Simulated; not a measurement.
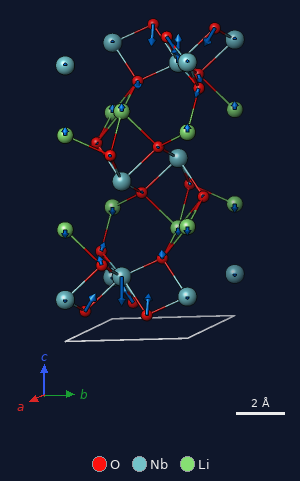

A relaxation of a slab of composition Li2Nb3O9 (cut from the R-3 phase). The starting structure is drawn; blue arrows show the displacements, 20 times their true length.

A ball-and-stick model of the cell of the calculation, outlined in the plane, without the vacuum, seen slightly off an axis.

Case: (0 0 1) slab, atoms relaxed. The slab is the (0 0 1) face of LiNbO3.

These are results of an electronic-structure code, DFT PBEsol, scalar-relativistic, plane waves, PAW, not measurements.

The input:
```yaml
crystal:
  lattice:
    - [5.19519772, 0.0, 0.0]
    - [-2.59759886, 4.4991732032, 0.0]
    - [0.0, 0.0, 26.663890463]
  atoms:
    - { symbol: O, position: [0.6955257175, 0.0456718956, 0.2812792833] }
    - { symbol: O, position: [0.9543281044, 0.6498538219, 0.2812792833] }
    - { symbol: O, position: [0.3501461781, 0.3044742825, 0.2812792833] }
    - { symbol: Nb, position: [0.0, 0.0, 0.3108982568] }
    - { symbol: Nb, position: [0.6666666667, 0.3333333333, 0.3345043772] }
    - { symbol: O, position: [0.9711409492, 0.2876614378, 0.3641233507] }
    - { symbol: O, position: [0.7123385622, 0.6834795114, 0.3641233507] }
    - { symbol: O, position: [0.3165204886, 0.0288590508, 0.3641233507] }
    - { symbol: Li, position: [0.3333333333, 0.6666666667, 0.3989032062] }
    - { symbol: Li, position: [0.0, 0.0, 0.4237981108] }
    - { symbol: O, position: [0.3621923842, 0.3790052289, 0.4585779663] }
    - { symbol: O, position: [0.6209947711, 0.9831871553, 0.4585779663] }
    - { symbol: O, position: [0.0168128447, 0.6378076158, 0.4585779663] }
    - { symbol: Nb, position: [0.6666666667, 0.3333333333, 0.4881969398] }
    - { symbol: Nb, position: [0.3333333333, 0.6666666667, 0.5118030602] }
    - { symbol: O, position: [0.6378076158, 0.6209947711, 0.5414220337] }
    - { symbol: O, position: [0.3790052289, 0.0168128447, 0.5414220337] }
    - { symbol: O, position: [0.9831871553, 0.3621923842, 0.5414220337] }
    - { symbol: Li, position: [0.0, 0.0, 0.5762018892] }
    - { symbol: Li, position: [0.6666666667, 0.3333333333, 0.6010967938] }
    - { symbol: O, position: [0.0288590508, 0.7123385622, 0.6358766493] }
    - { symbol: O, position: [0.2876614378, 0.3165204886, 0.6358766493] }
    - { symbol: O, position: [0.6834795114, 0.9711409492, 0.6358766493] }
    - { symbol: Nb, position: [0.3333333333, 0.6666666667, 0.6654956228] }
    - { symbol: Nb, position: [0.0, 0.0, 0.6891017432] }
    - { symbol: O, position: [0.3044742825, 0.9543281044, 0.7187207167] }
    - { symbol: O, position: [0.0456718956, 0.3501461781, 0.7187207167] }
    - { symbol: O, position: [0.6498538219, 0.6955257175, 0.7187207167] }
basis:
  ecutwfc: 420
kpoints:
  mp_grid: { grid: [6, 6, 1] }
hamiltonian:
  xc: pbesol
scf:
  occupations: { method: gaussian, width: 0.05 }
output:
  forces: true
  eigenvalues: true
  write_density: true
  write_potential: true
  elf: true
  volumetric_format: npy
relax:
  adjacent_minimum: "off"
  f_tol: 0.02
  max_steps: 60
efield:
  axis: 3
  dipole_correction: true
  ramp_width: 0.04
```

Command:
```bash
dft run input.yaml --threads 4 --pin off --max-ram 10240MiB --backend cpu --events-out ev --progress --plain --runs-dir out
```

What did the optimiser do to the structure, and how much energy did it gain?

After 5 geometry steps the energy has fallen by 0.301 eV per cell of the calculation. The largest force component goes from 1.8 to 0.0087 eV/Å. The largest moves relative to the structure's centre, 0.066 Å, are those of Nb5 and Nb24. Nb5 goes along the normal (−c). By element the largest moves are Nb 0.066 Å, O 0.053 Å, Li 0.020 Å. The lattice vectors keep their values. Among the contacts that change: Nb24–O26 2.120 → 2.034 Å, Nb5–O6 1.886 → 1.923 Å, Li19–O21 2.239 → 2.205 Å, Nb25–O26 1.886 → 1.861 Å. Among the angles between lasting bonds that change: Nb24–O26–Nb25 99.7° → 103.1°, O1–Nb5–O7 160.2° → 163.3°, O1–Nb5–O2 80.1° → 83.0°.

The PBEsol relaxation behind this (28 atoms in its input) took 2 min of wall time on 4 threads of Intel Xeon Platinum 8259CL (Skylake/Cascade Lake), with a peak memory of 2 GiB. The host was shared with other jobs. The program was a development build.
